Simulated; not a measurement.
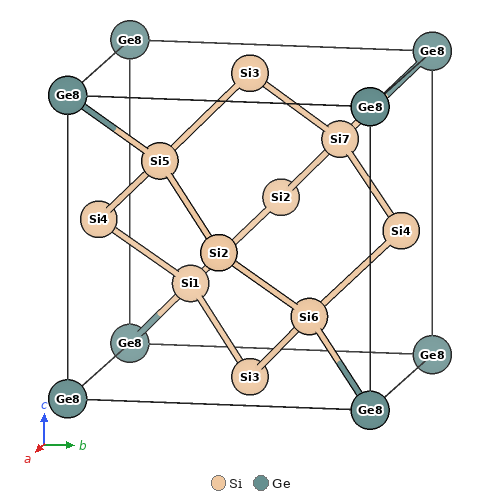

The system is Si₇Ge (P-43m, No. 215; 8 atoms in the cell); the picture shows the reference structure. The energy is mapped over two homogeneous strains (x, y and z along the cube axes). The first coordinate is: engineering shear strain xz; the second: engineering shear strain yz. Nothing is relaxed (fractional coordinates fixed). The grid has 9 × 9 points; 15 points were computed and 66 follow by symmetry. Points are written as (first, second). Energies are in meV/atom, from the lowest grid point. The band gap closes in part of the range. The calculation used DFT PBE, scalar-relativistic, plane waves, PAW. Settings: cutoff 420 eV, k-mesh 6×6×6, gaussian smearing 0.05 eV, no spin polarisation.

Its coordinates:

```
CELL_PARAMETERS angstrom
5.50050 0.00000 0.00000
0.00000 5.50050 0.00000
0.00000 0.00000 5.50050
ATOMIC_POSITIONS crystal
Si 0.25290 0.25290 0.25290
Si 0.00000 0.50000 0.50000
Si 0.50000 0.50000 0.00000
Si 0.50000 0.00000 0.50000
Si 0.74710 0.25290 0.74710
Si 0.74710 0.74710 0.25290
Si 0.25290 0.74710 0.74710
Ge 0.00000 0.00000 0.00000
```

Range: engineering shear strain xz from −22.0 to 22.0 %; engineering shear strain yz from −22.0 to 22.0 %.

What landscape does the calculation give?

Answer. The lowest grid point is at (0.0 %, 0.0 %). It is the only kind of minimum in the scanned range. The highest grid point, (−22.0 %, −22.0 %), lies 665 meV/atom above the lowest. Round the minimum the contours are nearly round: the two directions are equally stiff and uncoupled.

| second ↓, first → | −22.0 | −16.5 | −11.0 | −5.5 | 0.0 | 5.5 | 11.0 | 16.5 | 22.0 |
| --- | --- | --- | --- | --- | --- | --- | --- | --- | --- |
| 22.0 | 665 | 509 | 399 | 333 | 312 | 333 | 399 | 509 | 665 |
| 16.5 | 509 | 361 | 256 | 194 | 173 | 194 | 256 | 361 | 509 |
| 11.0 | 399 | 256 | 156 | 96 | 76 | 96 | 156 | 256 | 399 |
| 5.5 | 333 | 194 | 96 | 38 | 19 | 38 | 96 | 194 | 333 |
| 0.0 | 312 | 173 | 76 | 19 | 0 | 19 | 76 | 173 | 312 |
| −5.5 | 333 | 194 | 96 | 38 | 19 | 38 | 96 | 194 | 333 |
| −11.0 | 399 | 256 | 156 | 96 | 76 | 96 | 156 | 256 | 399 |
| −16.5 | 509 | 361 | 256 | 194 | 173 | 194 | 256 | 361 | 509 |
| −22.0 | 665 | 509 | 399 | 333 | 312 | 333 | 399 | 509 | 665 |

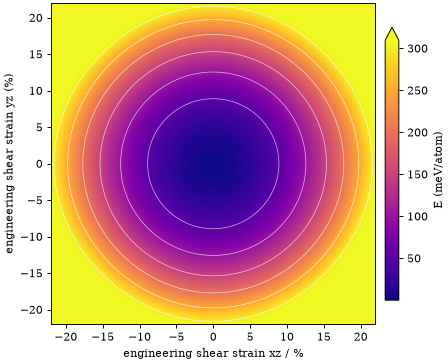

In the figure: a smooth colour map with a few white contour lines, one colour for all values above the top of the scale. Between grid points the surface is interpolated.

Each point was launched as `dft run input.yaml --threads 2 --pin off --max-ram 4096MiB --backend cpu --events-out ev --progress --plain --runs-dir out`. The whole map (15 points run) took 2.6 min on 2 threads of Intel(R) Xeon(R) 6975P-C (Granite Rapids), on a shared host.

PAW datasets: the set soft_1.
